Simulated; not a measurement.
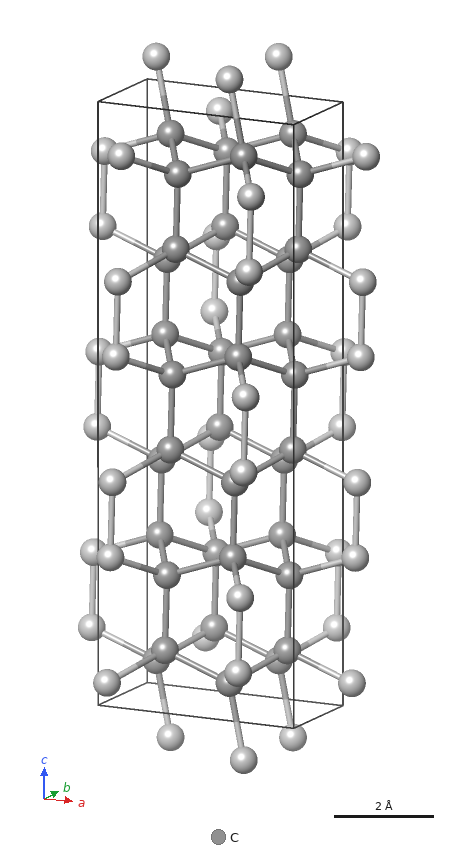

Shown here is a ball-and-stick view of the crystal, taken slightly off an axis. One conventional unit cell is framed, with atoms on its boundary repeated. Bonds that leave the box are completed with the atoms at their other ends, in fainter colours.

C, space group Cm (No. 8), a = 4.34 Å, b = 2.50 Å, c = 12.51 Å, α = 90.00°, β = 91.65°, γ = 90.00°.

Computational set-up: unnamed code, DFT r2SCAN, scalar-relativistic, plane waves, PAW, a cutoff energy of 500 eV, k-points about 0.29 Å⁻¹ apart, Gaussian smearing of 0.05 eV, no spin polarisation.

Q: What is the electronic character?

A: An insulator at this level, with a gap of 3.68 eV on the k-mesh (the true edges may lie between mesh points, so the gap can be somewhat smaller).

Q: State the hydrostatic pressure.

A: The computed pressure is 0.0 GPa, close to zero. The stress isn't hydrostatic: its largest component is 11.5 GPa in size.

Starting structure: an entry, possibly a prediction, of the Crystallography Open Database. The cell was then strained or its atoms displaced on purpose. A calculation with the program used it as input.

At this level of theory the run's own cell isn't at rest (forces up to 2.7 eV/Å), so its distances can differ from those at equilibrium, the more so the softer the solid.

Timing: a run of the r2SCAN single point behind this (12 atoms in its input) needed 13 s of wall time on 2 threads of AMD EPYC 7R43 (Zen 3), with a peak memory of 0.56 GiB. Launch command: `dft run input.yaml --threads 2 --pin off --max-ram 5120MiB --backend cpu --events-out ev --progress --plain --runs-dir out`. The host was shared with other jobs. The program was a development build.
